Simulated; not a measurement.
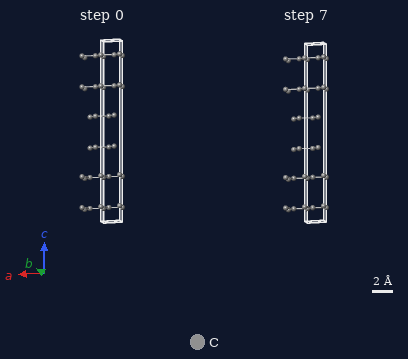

The structure of solid C (set up in R-3m) before (left) and after (right) a relaxation, at one scale.

Style: ball-and-stick. Shown: the conventional cell (3 times the calculation's cell), repeated 2 × 1 × 1 with one cell outlined, from a free direction. Lengths and directions refer to the drawn axes.

Case: volume × 0.88, shape and atoms relaxed.

The calculation used DFT PBE+D3(BJ), scalar-relativistic, plane waves, PAW. (plane-wave cutoff 420 eV; k-point mesh 18 × 18 × 18; occupations gaussian; smearing width 0.01 eV; no spin polarisation; cell relaxed at fixed volume; force threshold 0.01 eV/Å; at most 30 steps)

Question: Summarise the run.

Answer: Over 4 accepted moves (7 points after the start) the energy falls by 7.5 meV per atom. The largest force component goes from 0.0031 to 0.00015 eV/Å. The pressure goes from 16.65 to 7.72 GPa. The line search rejected the trial step at point 2 of the run, counted from 0. At 2 points the geometry stayed and the basis and grid were re-selected for the new cell (energy shift of less than 0.05 meV per atom at most each time). The atoms keep their places relative to the cell (all moves are under 0.005 Å). The drawn cell changes at constant volume: a = b 2.428 → 2.451 Å (+0.9 %), c 18.856 → 18.512 Å (−1.8 %). Among the contacts that change: C–C 1.402 → 1.415 Å. The space group stays R-3m (No. 166). Cost: 80 s on 1 thread of Intel(R) Xeon(R) 6975P-C (Granite Rapids), with other jobs on the host, peak memory 0.53 GiB.
